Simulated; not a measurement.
# Single-point calculation, with input and output: ZrPbO₃

The run: single-point calculation of ZrPbO₃ (P1, 15 atoms in the cell). Method and program: DFT, PBE, plane waves, PAW, no spin polarisation.

The structure derives from an entry of the Crystallography Open Database. Some settings of this run were made unusual or wrong on purpose.

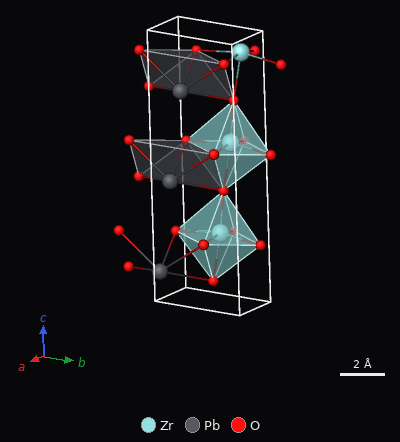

Fig. 1: The structure as given in the input (polyhedral view of the cell of the calculation, seen slightly off an axis; polyhedra are completed across the faces of the cell). An atom can appear more than once, as a periodic image.

### The input
```yaml
crystal:
  lattice:
    - [0.0, 2.9624499623, -3.0404735913]
    - [-4.1641047252, 0.0, 0.0]
    - [1.3878961049, 9.8747344592, 8.108030926]
  atoms:
    - { symbol: Zr, position: [0.2010085051, 0.806896526, 0.9207816563] }
    - { symbol: Zr, position: [0.4232085051, 0.584696526, 0.2541149896] }
    - { symbol: Zr, position: [0.3121085051, 0.695796526, 0.587448323] }
    - { symbol: Pb, position: [0.6903602922, 0.2579657515, 0.7739746521] }
    - { symbol: Pb, position: [0.9125602922, 0.0357657515, 0.1073079854] }
    - { symbol: Pb, position: [0.8014602922, 0.1468657515, 0.4406413188] }
    - { symbol: O, position: [-0.2685067844, 0.8010201898, 0.9031508844] }
    - { symbol: O, position: [-0.0463067844, 0.5788201898, 0.2364842178] }
    - { symbol: O, position: [-0.1574067844, 0.6899201898, 0.5698175511] }
    - { symbol: O, position: [0.534384811, 0.5264125357, 0.0792455315] }
    - { symbol: O, position: [0.423284811, 0.6375125357, 0.4125788649] }
    - { symbol: O, position: [0.312184811, 0.7486125357, 0.7459121982] }
    - { symbol: O, position: [0.2560670011, 0.301391172, 0.9042639423] }
    - { symbol: O, position: [0.4782670011, 0.079191172, 0.2375972756] }
    - { symbol: O, position: [0.3671670011, 0.190291172, 0.570930609] }
basis:
  ecutwfc: 420
kpoints:
  mp_grid: { grid: [6, 6, 2] }
hamiltonian:
  xc: pbe
scf:
  occupations: { method: gaussian, width: 0.05 }
  convergence: { dr2_threshold: 1.0e-16 }
  max_iter: 80
output:
  forces: true
  eigenvalues: true
  stress: true
```

Launched with:
```bash
dft run input.yaml --threads 2 --pin off --max-ram 5120MiB --backend cpu --events-out ev --progress --plain --runs-dir out
```

### What the program printed
```
Engine: dft, x86_64-unknown-linux-gnu
Pseudopotentials: kind: paw
Pseudopotential: Zr, paw, valence charge 12, recommended cutoff 420 eV (normal), Zr.paw
Pseudopotential: Pb, paw, valence charge 14, recommended cutoff 420 eV (normal), Pb.paw
Pseudopotential: O, paw, valence charge 6, recommended cutoff 420 eV (normal), O.paw
Functional definition: PBE
  parameter kappa = 0.804
  parameter beta = 0.06672455060314922
  exchange = pbe_x(kappa = kappa, mu = beta*pi^2/3)
  correlation = pbe_c(beta = beta)
Crystal: 15 atoms, lattice volume = 225.043 Å³
Basis set: ecut = 420 eV, 4365 PW (Γ), exchange–correlation on 60×60×180 points (8 copies of the dense FFT grid, shifted against one another)
Bands: 81, of which v1, the nominal top of the filled ones, is band 66 counted from 1 (65 counted from 0)
Symmetry: 1 space group operations
Space group: P1 (ITA 1), of the structure as read, at distance tolerance 6.1e-5 Å
k-points: 40 of 72 (time reversal used)
Non-local potential: Zr, projectors of the file, l = 0: 3, l = 1: 2, l = 2: 2, l = 3: 2
Non-local potential: Pb, projectors of the file, l = 0: 2, l = 1: 2, l = 2: 2, l = 3: 2
Non-local potential: O, projectors of the file, l = 0: 2, l = 1: 2, l = 2: 1
PAW form: soft (Blöchl's): semilocal exchange-correlation on the pseudo side does not see the compensation charge
PAW one-centre angular grid: Zr, 590 points (default); XC on 64 Gauss nodes
PAW one-centre angular grid: Pb, 590 points (default); XC on 64 Gauss nodes
PAW one-centre angular grid: O, 110 points (default); XC on 64 Gauss nodes
Initial density: superposition of atomic densities (neutral atoms: chi_scale 0, normalization atom), corrected by the library's trained network
Initial wavefunctions: pseudopotential atomic-orbital guess
Functional: x = pbe(κ = 0.804, μ = 0.2195149727645171), c = pbe(β = 0.06672455060314922)
SCF iter   1: F=—  HF=-53389.002772 eV  |F-HF|=—  |Δ(HF+E_count)|=         —  Δρ=3.22e-3  dr2=4.49e-2  ethr=1.77e-3  ⟨swp⟩=6.0  Hψ=12350  notcnv=0  defer=3
preconditioner: auto → Resta (q_TF=auto, 2.496 Å⁻¹)  ε∞=4.2  [insulator: Δε(μ)=1.701 eV  Ē_g=15.514 eV  σ=0.050 eV  W_gap=1.00  n_scr=64 (ndim 8)  ℏωp=27.8 eV  f_vac=0.007  D(μ)=0.00/eV (n_scr^D=0)  ε∞_Penn≈4.2]
SCF iter   2: F=—  HF=-53388.999403 eV  |F-HF|=—  |Δ(HF+E_count)|=   3.37e-3  Δρ=1.46e-3  dr2=9.76e-3  ethr=3.40e-5  ⟨swp⟩=2.2  Hψ=5369  notcnv=0  defer=117
SCF iter   3: F=—  HF=-53388.998608 eV  |F-HF|=—  |Δ(HF+E_count)|=   7.95e-4  Δρ=3.50e-4  dr2=4.78e-4  ethr=7.40e-6  ⟨swp⟩=2.0  Hψ=3902  notcnv=0  defer=24
automatic band count: iteration 3 solves 76 bands in place of 81: the levels show a gap, and the empty bands left out lie too high to hold charge; the band table lists the bands solved (type scf.n_extra_bands for more)
SCF iter   4: F=—  HF=-53388.998613 eV  |F-HF|=—  |Δ(HF+E_count)|=   5.04e-6  Δρ=1.05e-4  dr2=2.85e-5  ethr=3.62e-7  ⟨swp⟩=2.0  Hψ=4014  notcnv=0  defer=24
SCF iter   5: F=—  HF=-53388.998616 eV  |F-HF|=—  |Δ(HF+E_count)|=   3.49e-6  Δρ=2.67e-5  dr2=1.57e-6  ethr=2.16e-8  ⟨swp⟩=2.2  Hψ=5399  notcnv=0  defer=24
SCF iter   6: F=—  HF=-53388.998723 eV  |F-HF|=—  |Δ(HF+E_count)|=   1.07e-4  Δρ=7.26e-6  dr2=1.41e-7  ethr=1.19e-9  ⟨swp⟩=2.0  Hψ=4950  notcnv=0  defer=104
SCF iter   7: F=—  HF=-53388.998723 eV  |F-HF|=—  |Δ(HF+E_count)|=   7.15e-8  Δρ=2.93e-6  dr2=1.71e-8  ethr=1.07e-10  ⟨swp⟩=2.0  Hψ=4974  notcnv=0  defer=104
SCF iter   8: F=—  HF=-53388.998723 eV  |F-HF|=—  |Δ(HF+E_count)|=   4.55e-9  Δρ=8.74e-7  dr2=1.72e-9  ethr=1.29e-11  ⟨swp⟩=2.0  Hψ=4864  notcnv=0  defer=104
SCF iter   9: F=—  HF=-53388.998723 eV  |F-HF|=—  |Δ(HF+E_count)|=  4.95e-10  Δρ=2.35e-7  dr2=1.38e-10  ethr=1.30e-12  ⟨swp⟩=2.0  Hψ=4815  notcnv=0  defer=104
SCF iter  10: F=—  HF=-53388.998723 eV  |F-HF|=—  |Δ(HF+E_count)|=  5.82e-11  Δρ=8.23e-8  dr2=1.32e-11  ethr=1.05e-13 (applied; sched 1.00e-12)  ⟨swp⟩=2.0  Hψ=4988  notcnv=0  defer=176
SCF iter  11: F=—  HF=-53388.998723 eV  |F-HF|=—  |Δ(HF+E_count)|=  2.18e-11  Δρ=2.26e-8  dr2=1.10e-12  ethr=9.96e-15 (applied; sched 1.00e-12)  ⟨swp⟩=2.0  Hψ=4767  notcnv=0  defer=176
SCF iter  12: F=—  HF=-53388.998723 eV  |F-HF|=—  |Δ(HF+E_count)|=  2.18e-11  Δρ=6.24e-9  dr2=9.75e-14  ethr=8.31e-16 (applied; sched 1.00e-12)  ⟨swp⟩=2.0  Hψ=4966  notcnv=0  defer=176
SCF iter  13: F=—  HF=-53388.998723 eV  |F-HF|=—  |Δ(HF+E_count)|=    0.00e0  Δρ=2.07e-9  dr2=9.98e-15  ethr=7.39e-17 (applied; sched 1.00e-12)  ⟨swp⟩=2.0  Hψ=4972  notcnv=0  defer=176
SCF iter  14: F=—  HF=-53388.998723 eV  |F-HF|=—  |Δ(HF+E_count)|=  1.46e-11  Δρ=6.88e-10  dr2=9.55e-16  ethr=7.56e-18 (applied; sched 1.00e-12)  ⟨swp⟩=2.0  Hψ=4911  notcnv=0  defer=176
SCF iter  15: F=-53388.998723 eV  HF=-53388.998723 eV  |F-HF|=0.00e0  |Δ(HF+E_count)|=    0.00e0  Δρ=1.74e-10  dr2=7.32e-17  ethr=1.00e-12  ⟨swp⟩=7.4  Hψ=7207  notcnv=0
SCF 1 converged in 15 iterations: F = -53388.998723 eV  dr2 = 7.32e-17
  greatest PAW one-centre occupation: 0.995 electrons in one spin orbital (limit 2), on the Zr atom at site 1 (counted from 0), in its partial waves of l = 0
```

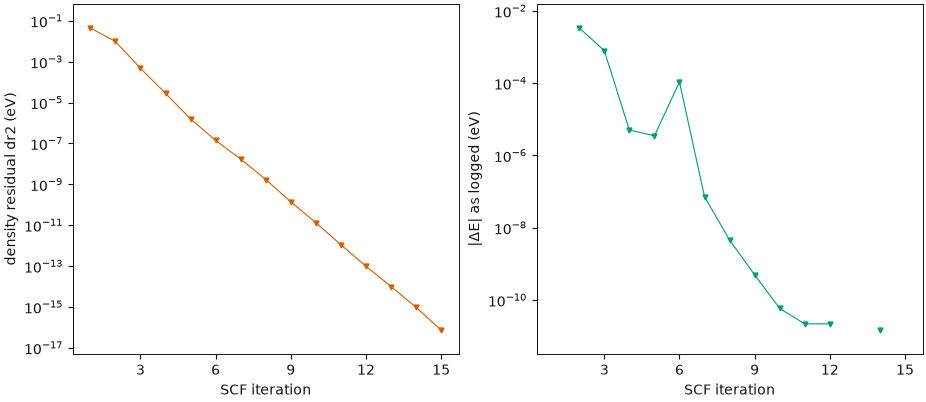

Fig. 2: Convergence of the self-consistent field: density residual dr2 and size of the energy change against the SCF iteration. The residual falls at every step.

```
SCF converged after 15 iterations
Free energy (F): -53388.998723 eV
Harris-Foulkes:  -53388.998723 eV  (|F-HF|=0.00e0)
Internal energy: -53388.998723 eV  (E = F + TS)
E sigma→0 (E₀):  -53388.998723 eV
Fermi energy:    10.527464 eV
--- Per-component energies (eV) ---
  E_band       = -462.504818
  E_kinetic    = 3433.100336
  E_local      = -8009.838551  (includes V_loc(G=0)·N_el)
  E_nonlocal   = 1710.002538
  E_hartree    = 2887.263930
  E_xc         = -1816.377770
  E_vxc        = -1823.052357  (∫ρ·V_xc dr)
  E_paw        = -41488.844647  (= ΣΔE_a)
  E_vpaw       = -1547.266628  (= ΣTr[D̂ρ^β])
  E_aug_tail   = 0.021982  (compensation charges beyond the density's cutoff)
  E_ewald      = -10104.326541
  E_smearing   = -0.000000  (= −TS)
  E_closure    = -0.000000  (closes the sum)
  Σ components = -53388.998723   (vs F -53388.998723, Δ=0.00e0)
--- Forces (eV/Å), atoms counted from 1 ---
  atom   1  Zr     1.41907948    -1.03050792    -3.61099949
  atom   2  Zr     0.00680729    -1.10930286    -1.15421062
  atom   3  Zr     0.00277165    -0.46944279    -0.41409241
  atom   4  Pb     0.05179456     0.16728065     0.04354069
  atom   5  Pb    -0.99352815     0.43058237     3.91078651
  atom   6  Pb    -0.00159258    -0.17318660    -0.12312046
  atom   7  O     -0.49995629     0.19925767    -0.77872280
  atom   8  O      0.08790168     0.15203237     0.16813558
  atom   9  O     -0.00377413     0.15705951     0.09129558
  atom  10  O     -0.45665267     0.86238094     0.68671204
  atom  11  O     -0.00652092     0.56473750     0.44280232
  atom  12  O     -0.00137405     0.63161011     0.76890095
  atom  13  O      0.43743378    -0.85604635     0.08723805
  atom  14  O     -0.04237980     0.37459084    -0.25323902
  atom  15  O     -0.00000938     0.09896482     0.13498206
  max |Σ_I F_I| component: 1.02e-5 eV/Å
--- Stress (GPa, compression-positive) ---
       -3.672763      -1.876014      -1.324946
       -1.876014      -1.692527       3.343535
       -1.324946       3.343535       2.462687
  P = ⅓ Tr σ = -0.9675 GPa (-9.675 kbar)
--- Band table (eV; the first three rows and the last of 40) ---
  k-point 0: bands = ["-39.3409", "-38.5687", "-38.0531", "-17.6104", "-17.3796", "-17.3303", "-16.8209", "-16.7105", "-16.6913", "-16.2533", "-16.2427", "-16.2001", "-8.2219", "-8.1153", "-7.9306", "-7.8032", "-7.5431", "-7.3641", "-7.2672", "-6.9414", "-6.7729", "-6.6883", "-6.6329", "-6.6249", "-6.5965", "-6.5868", "-6.4951", "-6.4847", "-6.4340", "-6.4130", "-6.3818", "-6.3175", "-6.2903", "-6.2684", "-6.1033", "-5.2920", "2.2572", "2.3607", "2.8485", "5.4827", "5.8674", "6.0889", "6.1600", "6.2163", "6.3279", "6.4318", "6.6177", "6.8651", "7.1454", "7.2586", "7.3112", "7.4262", "7.5516", "7.6305", "7.6540", "7.7169", "7.7738", "7.8355", "8.0312", "8.0558", "8.1906", "8.2512", "8.3098", "8.7716", "9.2629", "9.5029", "11.5336", "11.8636", "12.2665", "12.3873", "12.6585", "12.9768", "13.0249", "13.3578", "13.4130", "13.8256"]
  k-point 1: bands = ["-39.3409", "-38.5687", "-38.0531", "-17.6104", "-17.3796", "-17.3303", "-16.8207", "-16.7105", "-16.6913", "-16.2534", "-16.2427", "-16.2002", "-8.2133", "-8.1221", "-7.9298", "-7.8018", "-7.5562", "-7.3676", "-7.2578", "-6.9306", "-6.7813", "-6.6868", "-6.6339", "-6.6249", "-6.5966", "-6.5876", "-6.4928", "-6.4842", "-6.4338", "-6.4130", "-6.3818", "-6.3196", "-6.2901", "-6.2684", "-6.1033", "-5.2921", "2.1676", "2.5620", "2.7284", "5.4917", "5.8693", "6.0927", "6.1613", "6.1969", "6.3202", "6.4605", "6.6261", "6.9644", "7.0737", "7.2731", "7.3384", "7.3820", "7.5395", "7.5799", "7.6498", "7.6961", "7.7740", "7.8294", "7.9360", "8.0317", "8.0863", "8.2557", "8.6297", "8.7927", "9.2741", "9.4748", "11.3675", "11.8633", "12.2706", "12.5140", "12.6699", "12.7641", "13.0516", "13.3883", "13.7013", "13.8821"]
  k-point 2: bands = ["-39.3402", "-38.5679", "-38.0522", "-17.6119", "-17.4133", "-17.3472", "-16.8200", "-16.7742", "-16.6879", "-16.3111", "-16.2512", "-16.1962", "-8.0607", "-7.9273", "-7.7635", "-7.7455", "-7.5383", "-7.3728", "-7.2893", "-6.9518", "-6.7604", "-6.6616", "-6.6401", "-6.6180", "-6.5828", "-6.5640", "-6.5145", "-6.4550", "-6.4409", "-6.4080", "-6.3608", "-6.3034", "-6.2557", "-6.2169", "-6.0936", "-5.2627", "2.1051", "2.2307", "2.6249", "5.4117", "5.7721", "5.9800", "6.0855", "6.1593", "6.1985", "6.3903", "6.6427", "6.8186", "6.8313", "6.9996", "7.1986", "7.2565", "7.2816", "7.3954", "7.5131", "7.6325", "7.6712", "7.8587", "7.9332", "8.0480", "8.1978", "8.3206", "8.4157", "8.8734", "9.2919", "9.4834", "11.7455", "12.0195", "12.3980", "12.7005", "12.9011", "13.0263", "13.2566", "13.3936", "13.4636", "13.8334"]
  k-point 39: bands = ["-39.3357", "-38.5631", "-38.0473", "-17.6559", "-17.5705", "-17.4566", "-16.9487", "-16.8804", "-16.7973", "-16.4921", "-16.4061", "-16.2196", "-7.5840", "-7.4280", "-7.3268", "-7.2946", "-7.1758", "-7.0925", "-6.9174", "-6.8816", "-6.7200", "-6.6792", "-6.5978", "-6.5904", "-6.4904", "-6.4144", "-6.3855", "-6.3781", "-6.1918", "-6.1576", "-6.1351", "-6.0875", "-5.9728", "-5.9630", "-5.8927", "-5.0571", "1.7646", "1.8639", "2.2468", "4.5451", "4.6578", "4.7794", "4.9199", "5.0493", "5.1151", "5.2004", "5.2366", "5.4420", "5.5674", "5.7752", "5.8310", "5.9156", "6.2189", "6.7086", "6.9544", "7.1912", "7.6613", "7.7244", "8.1111", "8.3169", "8.4508", "8.5350", "8.7533", "9.0013", "9.2581", "9.4754", "12.6966", "12.8803", "13.1654", "13.8361", "13.9835", "14.1631", "14.1872", "14.2396", "14.4330", "14.8344"]
```

### Outcome

| quantity | value |
| --- | --- |
| outcome | converged |
| space group (tolerance 0.01 Å) | P1 (1) |
| electrons treated | 132 |
| free energy | −53388.9987 eV |
| Fermi energy | 10.527 eV |
| gap on the k-point mesh | 1.68 eV |
| pressure | −0.97 GPa |
| largest force (length of the vector) | 4.058 eV/Å |
| hardware | 2 threads of Intel Xeon @ 2.50GHz (Skylake/Cascade Lake), 12 GiB of memory available, shared host |
| wall time | 42 s (CPU time 83 s) |
| peak memory | 0.9 GiB |

This input holds a deliberate fault: an extremely tight threshold (`scf.convergence.dr2_threshold`). The threshold was met all the same, at the cost of more iterations.
